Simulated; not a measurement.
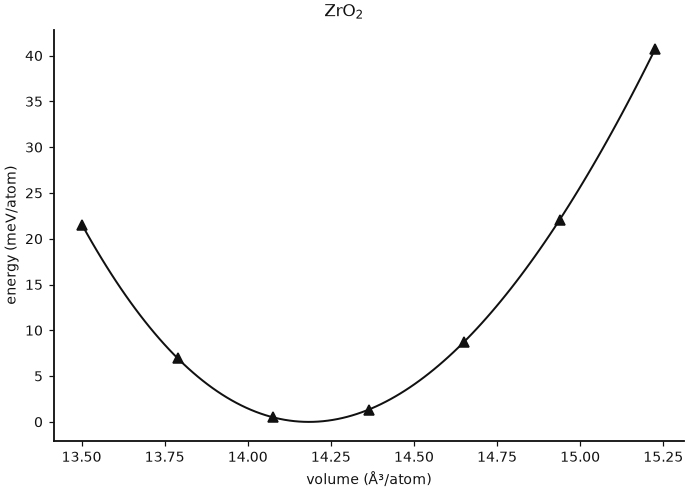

The plot gives the computed energy against volume for ZrO₂, space group I4_1/amd (No. 141).

Starting cell:
```xyz
6
Lattice="-2.0076 2.0076 5.3459 2.0076 -2.0076 5.3459 2.0076 2.0076 -5.3459" Properties=species:S:1:pos:R:3 pbc="T T T"
Zr    0.0000    2.0076    2.6729
Zr    0.0000    0.0000    0.0000
O     0.0000    2.0076    0.5174
O     0.0000    2.0076    4.8285
O     0.0000    0.0000    2.1555
O     0.0000    0.0000    8.5362
```

Computed with an electronic-structure code: all-electron LAPW DFT, no spin polarisation; energies at scaled volumes of the given cell, shape and fractions fixed, counted from the fit's minimum, third-order Birch-Murnaghan fit. Level: PBEsol.

```csv
setting,value
k mesh,9×9×9
occupations,Fermi–Dirac
smearing width,0.05 eV
potentials,"all electron LAPW, scalar relativistic"
program settings,basis error eV/atom 0.002
```

This calculation gives: equilibrium volume 14.18 Å³/atom and bulk modulus 193 GPa.

Now the level changes from PBEsol to LDA. Predict the effect.

The equilibrium volume falls from 14.18 to 13.90 Å³/atom (−2.0 %) and the bulk modulus rises from 193 to 204 GPa (+5.7 %).

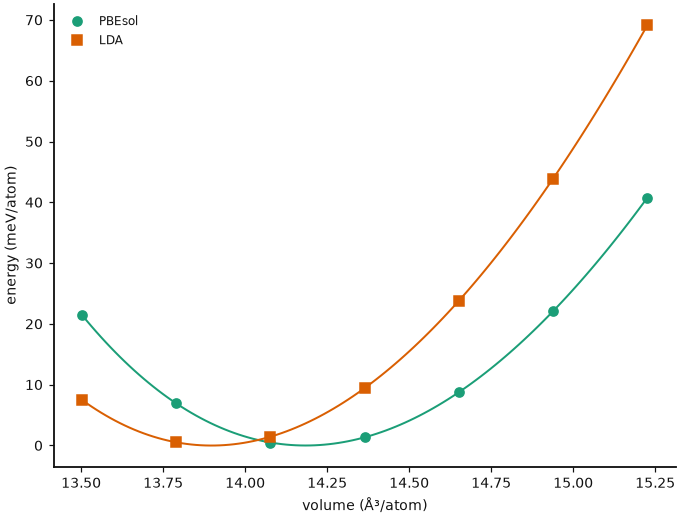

The two results together.

For both, limits of the calculation: the atomic fractions, and in a volume scan the shape, are frozen while scaling, which makes layered, chain and framework solids too stiff.

V0 and the bulk modulus come from third-order Birch–Murnaghan fits.

Wall time of the runs with 6 atoms in the input: LDA equation of state, 2.8 min; PBEsol equation of state, 3 min. They ran on 4 threads of Arm Neoverse V2. This isn't a like-for-like benchmark. The hosts were shared with other jobs. The program was a development build.
